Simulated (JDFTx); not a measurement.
# A series of single points on AgI

System: AgI (F-43m, 2 atoms in the cell).
Method: Kohn-Sham DFT of a periodic cell, LDA, PseudoDojo-SR-LDA-0.4.1-standard, no spin polarisation (JDFTx 1.7.0 (patched build)).

The 7 runs differ only in the geometry, by an even scaling of the cell at fixed fractional positions. The structure derives from an entry of the Crystallography Open Database.

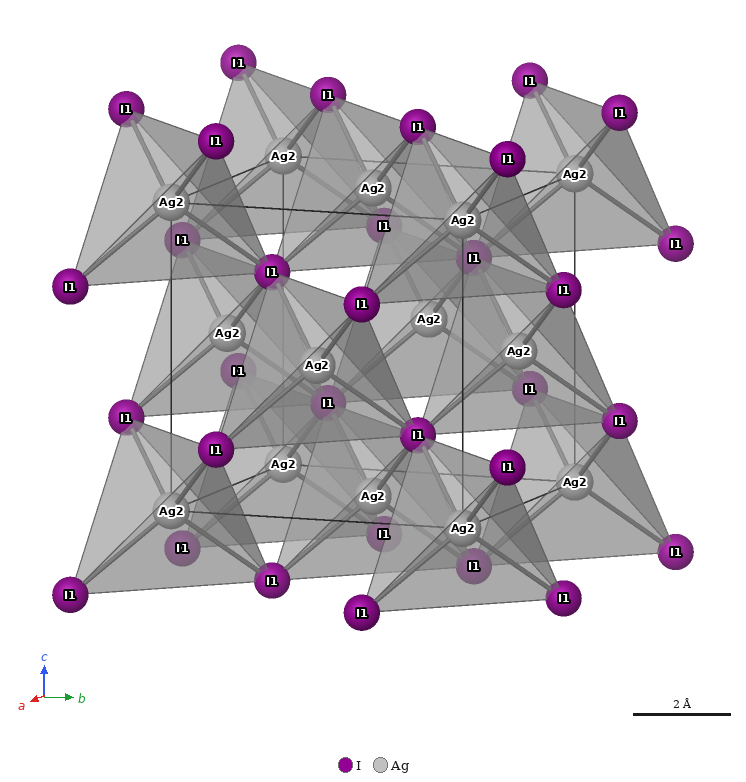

Figure 1. The structure of run 4 (polyhedral view of the cell 4 times as large as that of the calculation, set on its symmetry axes, seen slightly off an axis; polyhedra are completed across the faces of the cell; atoms are numbered from 1 in the order of the input). An atom can appear more than once, as a periodic image.

## Input of run 4
```
lattice \
    0.0000000000     6.1160986024     6.1160986024 \
    6.1160986024     0.0000000000     6.1160986024 \
    6.1160986024     6.1160986024     0.0000000000
coords-type Lattice
ion I      0.7500000000     0.7500000000     0.7500000000 1
ion Ag     0.0000000000     0.0000000000     0.0000000000 1

ion-species pseudo/I.upf
ion-species pseudo/Ag.upf
elec-cutoff 43 344
elec-ex-corr lda-PW
kpoint-folding 7 7 7
elec-smearing Fermi 0.0018374661
elec-n-bands 19
electronic-SCF nIterations 100 energyDiffThreshold 1e-09
electronic-minimize nIterations 30 energyDiffThreshold 1e-7
forces-output-coords Cartesian

dump-name run.$VAR
dump End Ecomponents EigStats BandEigs Kpoints Forces Stress
```

Command:
```bash
jdftx -c 1 -i AgI.in -o AgI.out
```

Run 2 differs from it as follows:
```diff
-    0.0000000000     6.1160986024     6.1160986024 \
-    6.1160986024     0.0000000000     6.1160986024 \
-    6.1160986024     6.1160986024     0.0000000000
+    0.0000000000     6.0334384883     6.0334384883 \
+    6.0334384883     0.0000000000     6.0334384883 \
+    6.0334384883     6.0334384883     0.0000000000
```

## Results, with one run withheld

| run | volume per atom (Å³) | free energy per atom, from the lowest run given (meV) | pressure (GPa) | gap on the mesh (eV) |
| --- | --- | --- | --- | --- |
| 1 | 31.868 | 0.00 | 0.31 | 1.06 |
| 2 | 32.546 | ? | ? | ? |
| 3 | 33.224 | 4.36 | −1.30 | 1.05 |
| 4 | 33.902 | 11.18 | −1.95 | 1.05 |
| 5 | 34.580 | 20.60 | −2.52 | 1.05 |
| 6 | 35.258 | 32.27 | −3.02 | 1.05 |
| 7 | 35.936 | 45.91 | −3.44 | 1.06 |

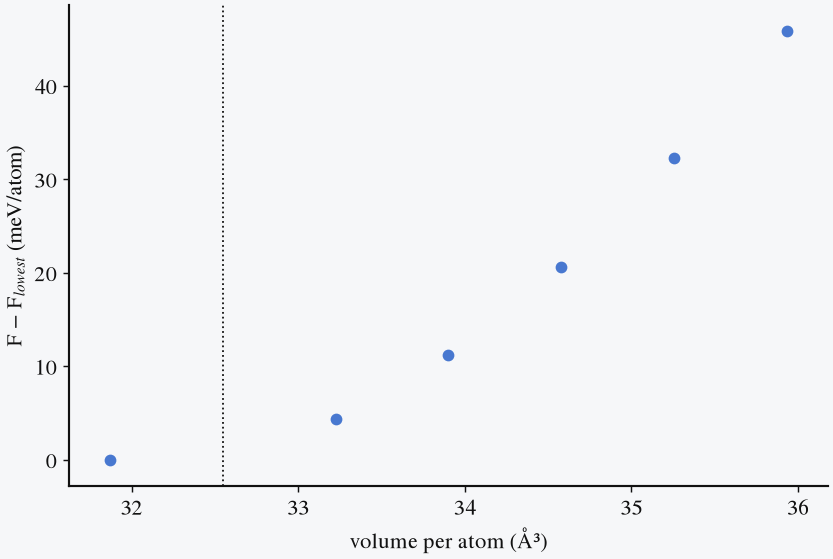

Figure 2. Free energy per atom of the runs given; the dotted line marks run 2.

Fit the runs given and predict run 2.

A cubic polynomial in V^(−2/3) (the Birch–Murnaghan form), fitted to the 6 runs given, misses them by under 0.01 meV per atom. With x = V^(−2/3) − 0.09513 Å⁻², it reads F = 13.444 − 7015.8 x + 8.7483e+05 x² + 6.2522e+06 x³ (meV per atom). At run 2 it gives 0.49 meV per atom, and the run itself gives 0.49. The slope of the fit gives a pressure −dF/dV of −0.53 GPa there, and the run prints −0.55 GPa. The fit has its minimum at 32.112 Å³ per atom, where V d²F/dV² gives 41.1 GPa: the bulk modulus at this level, since symmetry fixes the shape and the positions.

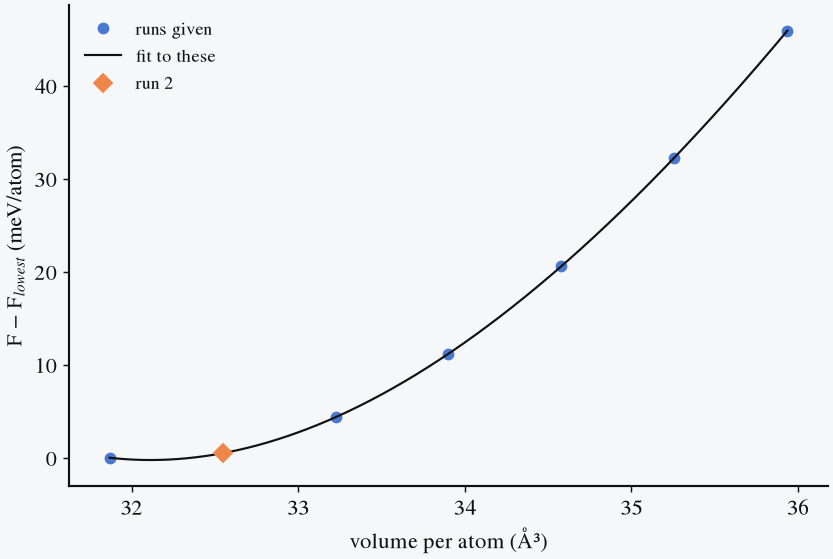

Figure 3. The fit and the withheld run.

## Some lines of the output (run 2)
```
[...]
unit cell volume = 439.263
     Etot =     -159.3309067053779700
        F =     -159.3309067184637513
	HOMO-LUMO gap: +0.038721
	Optical gap  : +0.038721 at state 0 ( [ +0.000000 +0.000000 +0.000000 ] spin 0 )
```

Time and hardware: 7 timed runs behind this (LDA equation of state; inputs of 2 atoms) took 1.8 to 2 min of wall time each (median 1.9 min), on one thread of Intel Xeon Platinum 8259CL (Skylake/Cascade Lake). The hosts were shared with other jobs, which can slow a run.
